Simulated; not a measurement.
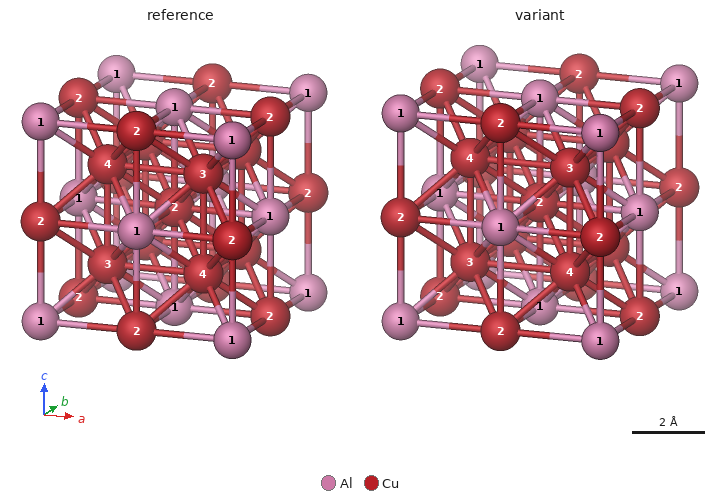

Left: a symmetric starting cell of AlCu3. Right: the same structure after one change, at the same scale. A ball-and-stick model of the conventional cell (4 times the calculation's cell), seen slightly off an axis. Lengths and directions refer to the drawn axes.

Theory: DFT r2SCAN, scalar-relativistic, plane waves, PAW. Settings: plane-wave cutoff 500 eV; k-point mesh 12 × 12 × 12; occupations gaussian; smearing width 0.1 eV; no spin polarisation.

Q: Which change leads from the left to the right?

A: All lengths are scaled by +4.1 % (volume +12.8 %), the atoms keeping their fractional coordinates. No relaxation follows. The starting cell wasn't computed here and needn't be at equilibrium, so the pressure needn't be due to the change alone.

Q: How do the computed properties respond?

A: The pressure is −13.4 GPa (not all of it need come from the change, since the unchanged cell can be under pressure at this level too). All forces vanish by symmetry. Some distances before and after: Cu–Cu 2.888 → 3.006 Å, Al–Cu 2.888 → 3.006 Å, Cu–Cu 2.501 → 2.604 Å, Al–Cu 2.501 → 2.604 Å. The space group stays Fm-3m (No. 225).

Cost: the r2SCAN single point behind this (4 atoms in its input) took 38 s of wall time on one thread (processor not recorded). The command was `dft run input.yaml --threads 1 --pin off --max-ram 1331MiB --backend cpu --events-out ev --progress --plain --runs-dir out`. The program was a development build.
